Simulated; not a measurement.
## TiO₂: geometry relaxation (part 1 of 2)

- system: TiO₂ (6 atoms in the cell)
- method: DFT PBEsol, scalar-relativistic, plane waves, PAW, no spin polarisation

The structure derives from a Materials Project entry.

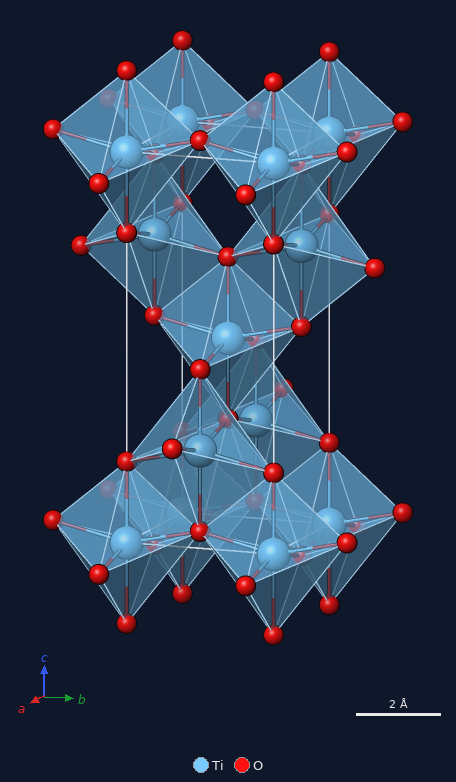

**Figure 1.** The input geometry (polyhedral view of the cell 2 times as large as that of the calculation, set on its symmetry axes, seen slightly off an axis; polyhedra are completed across the faces of the cell). An atom can appear more than once, as a periodic image.

Summary

| quantity | value |
| --- | --- |
| outcome | converged |
| space group (tolerance 0.01 Å) | I4₁/amd (141) |
| electrons treated | 48 |
| free energy | −7199.7333 eV |
| Fermi energy | 8.308 eV |
| gap on the k-point mesh | 2.13 eV |
| pressure | 0.01 GPa |
| final volume | 67.88 Å³ |
| largest force (length of the vector) at the end | 0.001 eV/Å |
| final cell | a = 5.472 Å, b = 5.472 Å, c = 5.472 Å, α = 139.71°, β = 139.71°, γ = 58.29° |
| hardware | 8 threads of Arm Neoverse V1, 24 GiB of memory available, shared host |
| wall time | 13 s (CPU time 96 s) |
| peak memory | 0.59 GiB |

Input
```yaml
crystal:
  lattice:
    - [-1.89126984, 1.89126984, 4.8075107874]
    - [1.89126984, -1.89126984, 4.8075107874]
    - [1.89126984, 1.89126984, -4.8075107874]
  atoms:
    - { symbol: Ti, position: [0.0, 0.0, 0.0] }
    - { symbol: Ti, position: [0.75, 0.25, 0.5] }
    - { symbol: O, position: [0.95715212, 0.45715212, 0.5] }
    - { symbol: O, position: [0.20715212, 0.20715212, 0.0] }
    - { symbol: O, position: [0.54284788, 0.04284788, 0.5] }
    - { symbol: O, position: [0.79284788, 0.79284788, 0.0] }
basis:
  ecutwfc: 420
kpoints:
  mp_grid: { grid: [10, 10, 10] }
hamiltonian:
  xc: pbesol
scf:
  occupations: { method: gaussian, width: 0.02 }
output:
  forces: true
  stress: true
  eigenvalues: true
  write_density: true
  write_potential: true
  elf: true
  volumetric_format: npy
relax:
  adjacent_minimum: "off"
  f_tol: 0.005
  max_steps: 80
  cell: { stress_tol: 0.05 }
```

Launched with:
```bash
dft run input.yaml --threads 8 --pin off --max-ram 16384MiB --backend cpu --events-out ev --progress --plain --runs-dir out
```

Output
```
Engine: dft, aarch64-unknown-linux-gnu
Pseudopotentials: kind: paw
Pseudopotential: Ti, paw, valence charge 12, recommended cutoff 420 eV (normal), Ti.paw
Pseudopotential: O, paw, valence charge 6, recommended cutoff 420 eV (normal), O.paw
Functional definition: PBEsol
  exchange = pbesol_x
  correlation = pbesol_c
Crystal: 6 atoms, lattice volume = 68.784 Å³
Basis set: ecut = 420 eV, 1333 PW (Γ), exchange–correlation on 80×80×80 points (8 copies of the dense FFT grid, shifted against one another)
Bands: 30, of which v1, the nominal top of the filled ones, is band 24 counted from 1 (23 counted from 0)
Symmetry: 16 space group operations
Space group: I41/amd (ITA 141), of the structure as read, at distance tolerance 4.1e-5 Å
k-points: 102 of 1000
Non-local potential: Ti, projectors of the file, l = 0: 3, l = 1: 2, l = 2: 3, l = 3: 1
Non-local potential: O, projectors of the file, l = 0: 2, l = 1: 2, l = 2: 1
PAW form: soft (Blöchl's): semilocal exchange-correlation on the pseudo side does not see the compensation charge
PAW frozen core: Ti, regenerated for the run's functional, and the local potential with it (the file was generated under x = pbe(κ = 0.804, μ = 0.2195149727645171), c = pbe(β = 0.06672455060314922))
PAW frozen core: O, regenerated for the run's functional, and the local potential with it (the file was generated under x = pbe(κ = 0.804, μ = 0.2195149727645171), c = pbe(β = 0.06672455060314922))
PAW one-centre angular grid: Ti, 590 points (default); XC on 64 Gauss nodes
PAW one-centre angular grid: O, 110 points (default); XC on 64 Gauss nodes
Initial density: superposition of atomic densities (neutral atoms: chi_scale 0, normalization atom), corrected by the library's trained network
Initial wavefunctions: pseudopotential atomic-orbital guess
Functional: x = pbesol(κ = 0.804, μ = 0.12345679012345678), c = pbesol(β = 0.046)
SCF iter   1: F=—  HF=-7199.757742 eV  |F-HF|=—  |Δ(HF+E_count)|=         —  Δρ=1.63e-2  dr2=1.42e-1  ethr=1.77e-3  ⟨swp⟩=5.5  Hψ=12786  notcnv=0
preconditioner: auto → none  [insulator: Δε(μ)=1.952 eV  Ē_g=9.506 eV  σ=0.020 eV  W_gap=1.00  n_scr=14 (ndim 8)  ℏωp=25.3 eV  f_vac=0.104  D(μ)=0.00/eV (n_scr^D=0)  ε∞_Penn≈8.1]
SCF iter   2: F=—  HF=-7199.765148 eV  |F-HF|=—  |Δ(HF+E_count)|=   7.41e-3  Δρ=1.74e-2  dr2=2.06e-1  ethr=2.95e-4  ⟨swp⟩=2.0  Hψ=5930  notcnv=0  defer=169
SCF iter   3: F=—  HF=-7199.725618 eV  |F-HF|=—  |Δ(HF+E_count)|=   3.95e-2  Δρ=2.13e-3  dr2=1.60e-3  ethr=2.95e-4  ⟨swp⟩=2.0  Hψ=4561  notcnv=0  defer=169
SCF iter   4: F=—  HF=-7199.725669 eV  |F-HF|=—  |Δ(HF+E_count)|=   5.11e-5  Δρ=6.79e-4  dr2=9.44e-5  ethr=3.33e-6  ⟨swp⟩=2.0  Hψ=5771  notcnv=0  defer=169
SCF iter   5: F=—  HF=-7199.725737 eV  |F-HF|=—  |Δ(HF+E_count)|=   6.80e-5  Δρ=1.96e-4  dr2=2.76e-5  ethr=1.97e-7  ⟨swp⟩=2.6  Hψ=5195  notcnv=0  defer=169
SCF iter   6: F=—  HF=-7199.725731 eV  |F-HF|=—  |Δ(HF+E_count)|=   6.31e-6  Δρ=2.44e-5  dr2=2.40e-7  ethr=5.76e-8  ⟨swp⟩=2.3  Hψ=4532  notcnv=0  defer=169
SCF iter   7: F=-7199.725731 eV  HF=-7199.725731 eV  |F-HF|=8.18e-10  |Δ(HF+E_count)|=   5.52e-8  Δρ=2.22e-6  dr2=1.34e-9  ethr=2.08e-10  ⟨swp⟩=12.2  Hψ=20792  notcnv=0
SCF 1 converged in 7 iterations: F = -7199.725731 eV  dr2 = 1.34e-9
  greatest PAW one-centre occupation: 0.999 electrons in one spin orbital (limit 2), on the Ti atom at site 1 (counted from 0), in its partial waves of l = 0
relax step   1: F+E_penalty+E_count = -7199.72573121 eV  Δ(F+E_penalty+E_count) = +0.000e0 eV  max|allowed force component| = 5.912e-2 eV/Å  Δτ_max = 0.0000 Å  P = -2.715 GPa  Ω = 68.784 Å³  (7 SCF iters, dr2 threshold 1.00e-7 eV, accepted)
Crystal: 6 atoms, lattice volume = 68.173 Å³
Basis set: ecut = 420 eV, 1317 PW (Γ), exchange–correlation on 80×80×80 points (8 copies of the dense FFT grid, shifted against one another)
Initial density: handed on by an earlier stage of this run
Initial wavefunctions: those handed on with the density
iter 1 solved again at ethr=3.36e-6 eV; its pass at ethr=3.10e-3 eV (dr2=1.61e-3 eV) is discarded
SCF iter   1: F=—  HF=-7199.735448 eV  |F-HF|=—  |Δ(HF+E_count)|=         —  Δρ=1.49e-3  dr2=1.32e-3  ethr=3.36e-6  ⟨swp⟩=2.0  Hψ=17091  notcnv=0
preconditioner: auto → none  [insulator: Δε(μ)=2.130 eV  Ē_g=9.652 eV  σ=0.020 eV  W_gap=1.00  n_scr=14 (ndim 8)  ℏωp=25.4 eV  f_vac=0.095  D(μ)=0.00/eV (n_scr^D=0)  ε∞_Penn≈7.9]
SCF iter   2: F=—  HF=-7199.735342 eV  |F-HF|=—  |Δ(HF+E_count)|=   1.06e-4  Δρ=1.38e-3  dr2=1.27e-3  ethr=2.76e-6  ⟨swp⟩=2.0  Hψ=5304  notcnv=0
SCF iter   3: F=—  HF=-7199.735137 eV  |F-HF|=—  |Δ(HF+E_count)|=   2.06e-4  Δρ=4.40e-4  dr2=1.34e-4  ethr=2.65e-6  ⟨swp⟩=2.0  Hψ=4904  notcnv=0
SCF iter   4: F=—  HF=-7199.735091 eV  |F-HF|=—  |Δ(HF+E_count)|=   4.55e-5  Δρ=1.18e-4  dr2=8.59e-6  ethr=2.79e-7  ⟨swp⟩=2.0  Hψ=4005  notcnv=0
SCF iter   5: F=-7199.735094 eV  HF=-7199.735094 eV  |F-HF|=1.01e-7  |Δ(HF+E_count)|=   2.93e-6  Δρ=2.35e-5  dr2=2.02e-7  ethr=1.25e-9  ⟨swp⟩=7.1  Hψ=21149  notcnv=0
SCF 2 converged in 5 iterations: F = -7199.735094 eV  dr2 = 2.02e-7
relax step   2: F+E_penalty+E_count = -7199.73509417 eV  Δ(F+E_penalty+E_count) = -9.363e-3 eV  max|allowed force component| = 1.667e-2 eV/Å  Δτ_max = 0.0013 Å  P = -0.794 GPa  Ω = 68.173 Å³  energy of the carried Pulay correction = +2.779e-3 eV  (5 SCF iters, dr2 threshold 6.00e-7 eV, accepted)
Crystal: 6 atoms, lattice volume = 67.917 Å³
Basis set: ecut = 420 eV, 1315 PW (Γ), exchange–correlation on 80×80×80 points (8 copies of the dense FFT grid, shifted against one another)
iter 1 solved again at ethr=5.76e-7 eV; its pass at ethr=3.10e-3 eV (dr2=2.76e-4 eV) is discarded
SCF iter   1: F=—  HF=-7199.736968 eV  |F-HF|=—  |Δ(HF+E_count)|=         —  Δρ=6.11e-4  dr2=2.26e-4  ethr=5.76e-7  ⟨swp⟩=2.1  Hψ=17194  notcnv=0
preconditioner: auto → none  [insulator: Δε(μ)=2.129 eV  Ē_g=9.673 eV  σ=0.020 eV  W_gap=1.00  n_scr=14 (ndim 8)  ℏωp=25.5 eV  f_vac=0.096  D(μ)=0.00/eV (n_scr^D=0)  ε∞_Penn≈7.9]
SCF iter   2: F=—  HF=-7199.736921 eV  |F-HF|=—  |Δ(HF+E_count)|=   4.72e-5  Δρ=5.61e-4  dr2=2.05e-4  ethr=4.70e-7  ⟨swp⟩=2.0  Hψ=4692  notcnv=0
SCF iter   3: F=—  HF=-7199.736889 eV  |F-HF|=—  |Δ(HF+E_count)|=   3.19e-5  Δρ=1.93e-4  dr2=2.58e-5  ethr=4.27e-7  ⟨swp⟩=2.1  Hψ=4299  notcnv=0
SCF iter   4: F=—  HF=-7199.736887 eV  |F-HF|=—  |Δ(HF+E_count)|=   2.35e-6  Δρ=5.46e-5  dr2=1.83e-6  ethr=5.37e-8  ⟨swp⟩=2.1  Hψ=3987  notcnv=0
SCF iter   5: F=-7199.736887 eV  HF=-7199.736887 eV  |F-HF|=3.62e-8  |Δ(HF+E_count)|=   6.78e-7  Δρ=9.22e-6  dr2=3.45e-8  ethr=1.25e-9  ⟨swp⟩=10.0  Hψ=21724  notcnv=0
SCF 3 converged in 5 iterations: F = -7199.736887 eV  dr2 = 3.45e-8
relax step   3: F+E_penalty+E_count = -7199.73688749 eV  Δ(F+E_penalty+E_count) = -1.793e-3 eV  max|allowed force component| = 9.244e-4 eV/Å  Δτ_max = 0.0009 Å  P = +0.019 GPa  Ω = 67.917 Å³  energy of the carried Pulay correction = +3.952e-3 eV  (5 SCF iters, dr2 threshold 6.00e-7 eV, accepted)
Initial wavefunctions: pseudopotential atomic-orbital guess (no wavefunctions were taken with the density)
iter 1 solved again at ethr=1.03e-8 eV; its pass at ethr=3.10e-3 eV (dr2=4.93e-6 eV) is discarded
SCF iter   1: F=—  HF=-7199.733312 eV  |F-HF|=—  |Δ(HF+E_count)|=         —  Δρ=1.12e-4  dr2=1.41e-6  ethr=1.03e-8  ⟨swp⟩=3.8  Hψ=21775  notcnv=0
preconditioner: auto → none  [insulator: Δε(μ)=2.126 eV  Ē_g=9.671 eV  σ=0.020 eV  W_gap=1.00  n_scr=14 (ndim 8)  ℏωp=25.5 eV  f_vac=0.097  D(μ)=0.00/eV (n_scr^D=0)  ε∞_Penn≈7.9]
SCF iter   2: F=—  HF=-7199.733283 eV  |F-HF|=—  |Δ(HF+E_count)|=   2.92e-5  Δρ=5.94e-5  dr2=1.27e-6  ethr=2.93e-9  ⟨swp⟩=2.0  Hψ=4692  notcnv=0
SCF iter   3: F=—  HF=-7199.733283 eV  |F-HF|=—  |Δ(HF+E_count)|=   2.29e-7  Δρ=4.84e-5  dr2=9.81e-7  ethr=2.65e-9  ⟨swp⟩=2.0  Hψ=4683  notcnv=0
SCF iter   4: F=—  HF=-7199.733283 eV  |F-HF|=—  |Δ(HF+E_count)|=   5.47e-8  Δρ=6.33e-6  dr2=6.95e-9  ethr=2.04e-9  ⟨swp⟩=2.0  Hψ=4183  notcnv=0
SCF iter   5: F=—  HF=-7199.733283 eV  |F-HF|=—  |Δ(HF+E_count)|=   9.64e-9  Δρ=1.29e-6  dr2=2.89e-10  ethr=1.45e-11  ⟨swp⟩=2.0  Hψ=4908  notcnv=0
SCF iter   6: F=—  HF=-7199.733283 eV  |F-HF|=—  |Δ(HF+E_count)|=  3.51e-10  Δρ=6.93e-7  dr2=1.96e-10  ethr=1.00e-12  ⟨swp⟩=6.1  Hψ=14254  notcnv=0
SCF iter   7: F=-7199.733283 eV  HF=-7199.733283 eV  |F-HF|=2.27e-11  |Δ(HF+E_count)|=  3.46e-11  Δρ=2.50e-7  dr2=2.50e-11  ethr=1.00e-12  ⟨swp⟩=5.0  Hψ=13582  notcnv=0
SCF 4 converged in 7 iterations: F = -7199.733283 eV  dr2 = 2.50e-11
relax step   4: F+E_penalty+E_count = -7199.73328285 eV  Δ(F+E_penalty+E_count) = +3.605e-3 eV  max|allowed force component| = 7.339e-4 eV/Å  Δτ_max = 0.0000 Å  P = -0.083 GPa  Ω = 67.917 Å³  stress off target by 1.36e-1 GPa  SCF on the basis re-selected at this cell (its energy is not comparable with the rows above)  (7 SCF iters)
basis re-selected at this cell: Δ(F+E_penalty+E_count) = +3.605e-3 eV, ΔP = -0.102 GPa vs the last step (what re-selecting the basis moved, of the pressure what is left beyond the Pulay correction that the steps carried, after the strain that the cell walked since its last selection, with what the two solves' SCF thresholds leave and, on support functions, any second-order correction that the steps lacked; it is no measure of the basis error at this ecutwfc). This SCF's stress stands 1.36e-1 GPa from its target on what of the cell is left free (relax.cell.stress_tol is 5.00e-2 GPa) and its largest allowed force component is 7.34e-4 eV/Å (relax.f_tol is 5.00e-3 eV/Å): not within both, so this SCF does not close the relaxation
Crystal: 6 atoms, lattice volume = 67.882 Å³
iter 1 solved again at ethr=8.40e-9 eV; its pass at ethr=3.10e-3 eV (dr2=4.03e-6 eV) is discarded
SCF iter   1: F=—  HF=-7199.733490 eV  |F-HF|=—  |Δ(HF+E_count)|=         —  Δρ=8.15e-5  dr2=3.23e-6  ethr=8.40e-9  ⟨swp⟩=2.4  Hψ=17153  notcnv=0
preconditioner: auto → none  [insulator: Δε(μ)=2.126 eV  Ē_g=9.674 eV  σ=0.020 eV  W_gap=1.00  n_scr=14 (ndim 8)  ℏωp=25.5 eV  f_vac=0.097  D(μ)=0.00/eV (n_scr^D=0)  ε∞_Penn≈7.9]
SCF iter   2: F=—  HF=-7199.733461 eV  |F-HF|=—  |Δ(HF+E_count)|=   2.93e-5  Δρ=7.06e-5  dr2=3.06e-6  ethr=6.72e-9  ⟨swp⟩=2.0  Hψ=4692  notcnv=0
SCF iter   3: F=—  HF=-7199.733460 eV  |F-HF|=—  |Δ(HF+E_count)|=   4.47e-7  Δρ=2.90e-5  dr2=4.69e-7  ethr=6.37e-9  ⟨swp⟩=2.0  Hψ=4272  notcnv=0
SCF iter   4: F=-7199.733460 eV  HF=-7199.733460 eV  |F-HF|=2.10e-9  |Δ(HF+E_count)|=   2.01e-8  Δρ=9.91e-6  dr2=4.23e-8  ethr=9.68e-11  ⟨swp⟩=6.8  Hψ=18813  notcnv=0
SCF 5 converged in 4 iterations: F = -7199.733460 eV  dr2 = 4.23e-8
relax step   5: F+E_penalty+E_count = -7199.73346035 eV  Δ(F+E_penalty+E_count) = -1.775e-4 eV  max|allowed force component| = 1.318e-3 eV/Å  Δτ_max = 0.0005 Å  P = +0.010 GPa  Ω = 67.882 Å³  energy of the carried Pulay correction = +1.595e-4 eV  (4 SCF iters, dr2 threshold 4.64e-8 eV, accepted)
iter 1 solved again at ethr=7.56e-9 eV; its pass at ethr=3.10e-3 eV (dr2=3.63e-6 eV) is discarded
SCF iter   1: F=—  HF=-7199.733333 eV  |F-HF|=—  |Δ(HF+E_count)|=         —  Δρ=1.10e-5  dr2=4.45e-8  ethr=7.56e-9  ⟨swp⟩=4.0  Hψ=22294  notcnv=0
preconditioner: auto → none  [insulator: Δε(μ)=2.125 eV  Ē_g=9.673 eV  σ=0.020 eV  W_gap=1.00  n_scr=14 (ndim 8)  ℏωp=25.5 eV  f_vac=0.097  D(μ)=0.00/eV (n_scr^D=0)  ε∞_Penn≈7.9]
SCF iter   2: F=—  HF=-7199.733304 eV  |F-HF|=—  |Δ(HF+E_count)|=   2.93e-5  Δρ=9.43e-6  dr2=4.53e-8  ethr=9.28e-11  ⟨swp⟩=2.3  Hψ=5538  notcnv=0
SCF iter   3: F=—  HF=-7199.733304 eV  |F-HF|=—  |Δ(HF+E_count)|=   1.76e-9  Δρ=5.55e-6  dr2=1.83e-8  ethr=9.28e-11  ⟨swp⟩=2.1  Hψ=4794  notcnv=0
SCF iter   4: F=—  HF=-7199.733304 eV  |F-HF|=—  |Δ(HF+E_count)|=  1.26e-10  Δρ=2.45e-6  dr2=3.60e-9  ethr=3.82e-11  ⟨swp⟩=2.0  Hψ=3333  notcnv=0
SCF iter   5: F=—  HF=-7199.733304 eV  |F-HF|=—  |Δ(HF+E_count)|=  5.28e-11  Δρ=6.12e-7  dr2=2.34e-10  ethr=7.49e-12  ⟨swp⟩=2.2  Hψ=3877  notcnv=0
SCF iter   6: F=-7199.733304 eV  HF=-7199.733304 eV  |F-HF|=1.82e-12  |Δ(HF+E_count)|=  5.46e-12  Δρ=8.72e-8  dr2=2.53e-12  ethr=1.00e-12  ⟨swp⟩=4.7  Hψ=14285  notcnv=0
SCF 6 converged in 6 iterations: F = -7199.733304 eV  dr2 = 2.53e-12
relax step   6: F+E_penalty+E_count = -7199.73330359 eV  Δ(F+E_penalty+E_count) = +1.568e-4 eV  max|allowed force component| = 1.345e-3 eV/Å  Δτ_max = 0.0000 Å  P = +0.008 GPa  Ω = 67.882 Å³  stress off target by 3.22e-2 GPa  SCF on the basis re-selected at this cell (its energy is not comparable with the rows above)  (6 SCF iters)
```

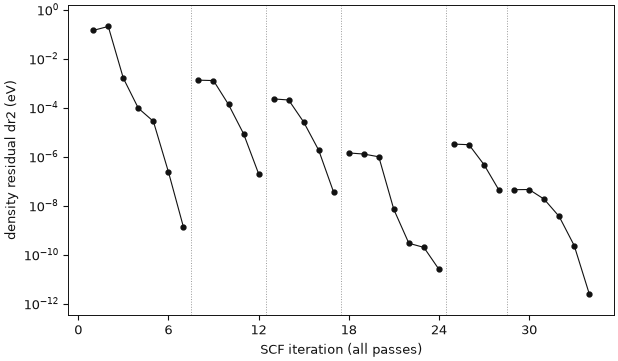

**Figure 2.** Convergence of the self-consistent field: density residual dr2 against the SCF iteration. The dotted lines part the SCF passes of the relaxation: geometry steps, rejected trials and re-solves on a re-selected basis. The 6 passes take 4 to 7 iterations each, 34 in all.
